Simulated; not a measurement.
```
Sn O
1.0
     0.00000    0.00000    3.23790
     4.82779    0.00000    0.00000
     0.00000    4.82781    0.00000
Sn O
2 4
Cartesian
  1.2355 2.4507 1.6190
  3.5923 0.0368 0.0000
  0.5654 1.1655 0.0000
  2.7514 0.9752 1.6190
  4.2626 3.5796 1.6190
  2.0767 3.3890 0.0000
```

Space group Pmn2₁ (the run itself found Pm); a point of a scan over the structure, not its minimum; a cell that goes back to a database of computed crystals (as listed there, or changed since), not necessarily the ambient phase; not relaxed (largest force 1.3 eV/Å); computed pressure about −2 GPa in this cell; PAW files of the earlier set (soft_1).

Level of theory: DFT PBE, scalar-relativistic, plane waves, PAW.

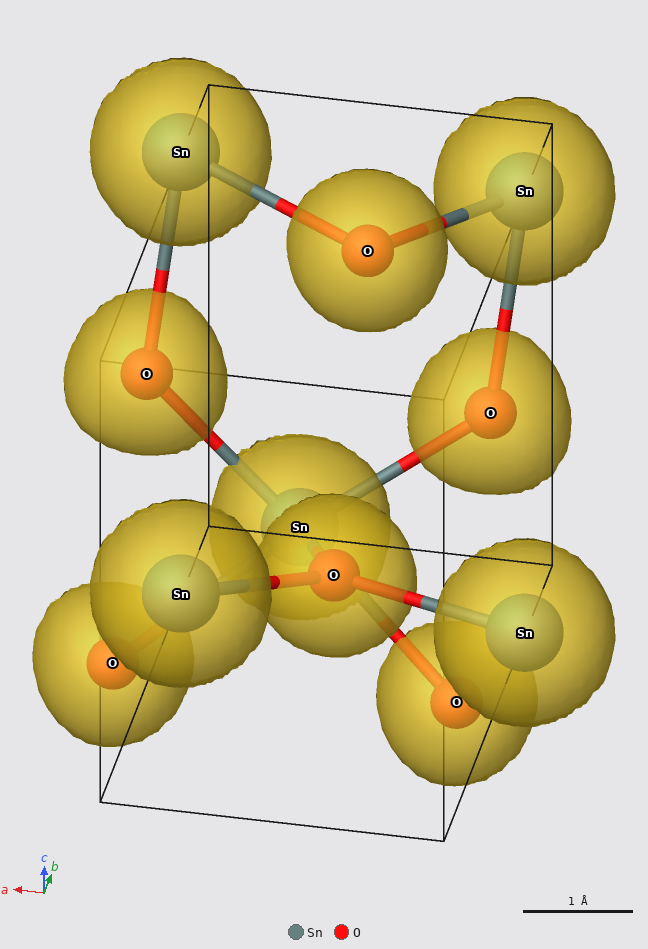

SnO₂. Isosurface of the valence electron density at 1 e/Å³ (yellow), seen at an oblique angle. Sticks mark near contacts.

Core electrons are frozen (PAW), and the valence fields are smoothed inside the atomic spheres.

Q: What does this surface tell about the bonding?

A: At this value the density breaks into separate islands; it holds about 70 % of the electrons treated as valence (semicore included). It bridges none of the near contacts. It is pinched off along the sampled Sn–O (2.05 Å), Sn–O (2.12 Å) and Sn–O (2.17 Å) contacts. On the grid the lowest density along these lines, outside the cores, is 0.65 e/Å³ (Sn–O, 2.05 Å), 0.55 e/Å³ (Sn–O, 2.12 Å) and 0.52 e/Å³ (Sn–O, 2.17 Å).

The PBE single point behind this (6 atoms in its input) took 41 s on 2 threads of Arm Neoverse N1, with a peak memory of 0.49 GiB. Launch command: `dft run input.yaml --threads 2 --pin off --max-ram 4096MiB --backend cpu --events-out ev --progress --plain --runs-dir out`. The host was shared, so the time is rough. The program was a development build.
